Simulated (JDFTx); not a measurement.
**A series of single points on BaTe**

System: BaTe (Fm-3m, 2 atoms in the cell).
Method: Kohn-Sham DFT of a periodic cell, LDA, PseudoDojo-SR-LDA-0.4.1-standard, no spin polarisation (JDFTx 1.7.0 (patched build)).

The 7 runs differ only in the geometry, by an even scaling of the cell at fixed fractional positions. The structure derives from an entry of the Crystallography Open Database.

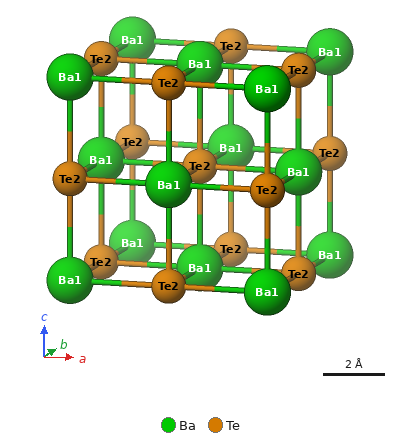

Figure 1. The structure of run 4 (ball-and-stick view of the cell 4 times as large as that of the calculation, set on its symmetry axes, seen slightly off an axis; atoms are numbered from 1 in the order of the input).

### Input of run 4
```
lattice \
    0.0000000000     3.4100000000     3.4100000000 \
    3.4100000000     0.0000000000     3.4100000000 \
    3.4100000000     3.4100000000     0.0000000000
latt-scale 1.889726124626 1.889726124626 1.889726124626
coords-type Lattice
ion Ba     0.0000000000     0.0000000000     0.0000000000 1
ion Te     0.5000000000     0.5000000000     0.5000000000 1

ion-species pseudo/Ba.upf
ion-species pseudo/Te.upf
elec-cutoff 40 320
elec-ex-corr lda-PW
kpoint-folding 7 7 7
elec-smearing Fermi 0.0018374661
elec-n-bands 19
electronic-SCF nIterations 100 energyDiffThreshold 1e-09
electronic-minimize nIterations 30 energyDiffThreshold 1e-7
forces-output-coords Cartesian

dump-name run.$VAR
dump End Ecomponents EigStats BandEigs Kpoints Forces Stress ElecDensity Dtot KEdensity
```

Command:
```bash
jdftx -c 2 -i BaTe.in -o BaTe.out
```

Run 6 differs from it as follows:
```diff
-    0.0000000000     3.4100000000     3.4100000000 \
-    3.4100000000     0.0000000000     3.4100000000 \
-    3.4100000000     3.4100000000     0.0000000000
+    0.0000000000     3.4548735670     3.4548735670 \
+    3.4548735670     0.0000000000     3.4548735670 \
+    3.4548735670     3.4548735670     0.0000000000
```

### Results, with one run withheld

```tsv
run	volume per atom (Å³)	free energy per atom, from the lowest run given (meV)	pressure (GPa)	gap on the mesh (eV)
1	37.273	36.50	3.72	1.15
2	38.066	20.63	2.69	1.21
3	38.859	9.57	1.77	1.26
4	39.652	2.84	0.94	1.31
5	40.445	0.00	0.20	1.36
6	41.238	?	?	?
7	42.031	4.46	−1.07	1.44
```

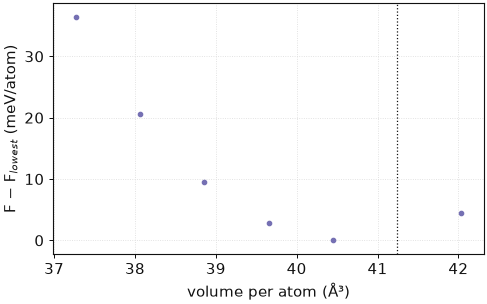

Figure 2. Free energy per atom of the runs given; the dotted line marks run 6.

Fit the runs given and predict run 6.

A cubic polynomial in V^(−2/3) (the Birch–Murnaghan form), fitted to the 6 runs given, misses them by under 0.01 meV per atom. With x = V^(−2/3) − 0.08646 Å⁻², it reads F = 5.0427 + 5425.8 x + 1.4227e+06 x² + 3.4647e+06 x³ (meV per atom). At run 6 it gives 0.66 meV per atom, and the run itself gives 0.66. The slope of the fit gives a pressure −dF/dV of −0.46 GPa there, and the run prints −0.47 GPa. The fit has its minimum at 40.683 Å³ per atom, where V d²F/dV² gives 35.1 GPa: the bulk modulus at this level, since symmetry fixes the shape and the positions. The gap on the mesh goes, without turning, from 1.15 eV in run 1 to 1.44 eV in run 7; run 6 has 1.40 eV. These are gaps of this functional on this mesh, which can miss the band edges; they aren't the measured gap.

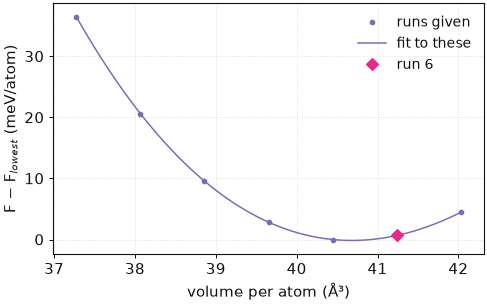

Figure 3. The fit and the withheld run.

### Some lines of the output (run 6)
```
[...]
unit cell volume = 556.574
     Etot =     -119.4177697439724852
        F =     -119.4177697451932971
	HOMO-LUMO gap: +0.051518
	Optical gap  : +0.065337 at state 14 ( [ +0.000000 +0.428571 +0.428571 ] spin 0 )
```

Timing: 7 timed runs behind this (LDA equation of state; inputs of 2 atoms) needed 1.8 to 1.9 min of wall time each (median 1.9 min), on 2 threads of Intel Xeon Platinum 8375C (Ice Lake). The hosts were shared with other jobs.
